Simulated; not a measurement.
System: a slab cut from Mo₂N (slab content Mo₁₀N₅), space group I4_1/amd (No. 141).

The given structure:
```yaml
crystal:
  lattice:
    - [-2.12670, 2.12670, 4.01470]
    - [2.12670, -2.12670, 4.01470]
    - [2.12670, 2.12670, -4.01470]
  atoms:
    - { symbol: Mo, position: [0.26070, 0.26070, 0.00000] }
    - { symbol: Mo, position: [0.01070, 0.51070, 0.50000] }
    - { symbol: Mo, position: [0.48930, 0.98930, 0.50000] }
    - { symbol: Mo, position: [0.73930, 0.73930, 0.00000] }
    - { symbol: N, position: [0.00000, 0.00000, 0.00000] }
    - { symbol: N, position: [0.75000, 0.25000, 0.50000] }
```

Input of one of the runs behind the figure:
```
crystal:
  lattice:
    - [4.2534411082, 0.0, 0.0]
    - [0.0, 4.2534411082, 0.0]
    - [0.0, 0.0, 23.200941107]
  atoms:
    - { symbol: Mo, position: [0.0, 0.5, 0.3232627489] }
    - { symbol: "N", position: [0.5, 0.5, 0.3269594728] }
    - { symbol: Mo, position: [0.5, 0.0, 0.3306561966] }
    - { symbol: Mo, position: [0.0, 0.0, 0.4097830125] }
    - { symbol: "N", position: [0.0, 0.5, 0.4134797364] }
    - { symbol: Mo, position: [0.5, 0.5, 0.4171764602] }
    - { symbol: Mo, position: [0.5, 0.0, 0.4963032762] }
    - { symbol: "N", position: [0.0, 0.0, 0.5] }
    - { symbol: Mo, position: [0.0, 0.5, 0.5036967238] }
    - { symbol: Mo, position: [0.5, 0.5, 0.5828235398] }
    - { symbol: "N", position: [0.5, 0.0, 0.5865202636] }
    - { symbol: Mo, position: [0.0, 0.0, 0.5902169875] }
    - { symbol: Mo, position: [0.0, 0.5, 0.6693438034] }
    - { symbol: "N", position: [0.5, 0.5, 0.6730405272] }
    - { symbol: Mo, position: [0.5, 0.0, 0.6767372511] }
basis:
  ecutwfc: 420
kpoints:
  mp_grid: { grid: [8, 8, 1] }
hamiltonian:
  xc: pbe
scf:
  occupations: { method: gaussian, width: 0.1 }
output:
  forces: true
  eigenvalues: true
relax:
  adjacent_minimum: "off"
  f_tol: 0.02
  max_steps: 60
efield:
  axis: 3
  dipole_correction: true
  ramp_width: 0.04
```

Command:
```bash
dft run input.yaml --threads 2 --pin off --max-ram 5120MiB --backend cpu --events-out ev --progress --plain --runs-dir out
```

How it was computed, with an electronic-structure code: spacing and rumpling of the atomic planes of a slab cut from the relaxed bulk cell along the Miller plane (conventional indices), bottom to top, after all atoms relax, plane waves with PAW datasets, Γ-centred k mesh. Level: PBE, no spin polarisation.

space group in which the indices count 141; Miller index h 0; Miller index k 0; Miller index l 1; top plane Mo2N; bottom plane Mo2N; planes 5; surface cell (1, 1); slab thickness as cut 8.2 Å; vacuum 15 Å; surface area 18.09 Å²; surface a 4.253 Å; surface b 4.253 Å; surface angle 90 °; slab atoms 15; wave cutoff 420 eV; k mesh 8×8×1; occupations Gaussian; smearing width 0.1 eV; boundary dipole corrected.

Describe the result: the spacing change of each pair of planes. The cases: 1–2; 2–3; 3–4; 4–5.

The least value, −0.038 Å, is that of 1–2 and 4–5, and the largest, 0.030 Å, that of 2–3 and 3–4. In rising order: 1–2 (−0.038), 4–5 (−0.038), 2–3 (0.030), 3–4 (0.030), in Å. The spacing to next, in Å, is 1.969 for 1–2, 2.037 for 2–3, 2.037 for 3–4 and 1.969 for 4–5.

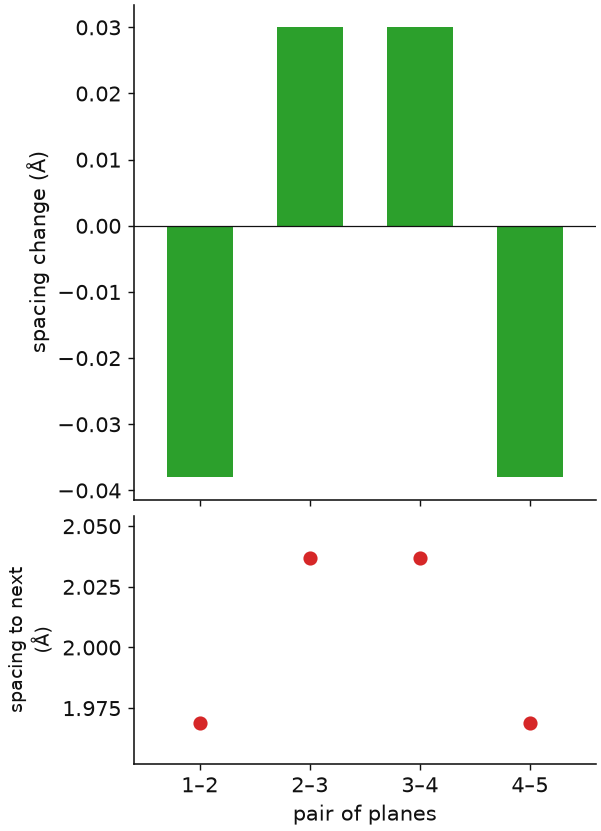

Caveats: k mesh lowers the symmetry; no spin polarisation, a magnetic state may lie lower; xc potential rough in thin density.

Wall-clock times, where recorded: PBE single point (2 runs, 6 to 15 atoms), 9.6 to 86 s each; PBE relaxation (15 atoms), 6.1 min. They ran on 2 threads of Arm Neoverse V2. Each time covers all that its run computed. The hosts were shared, so the times are rough. The program was a development build.
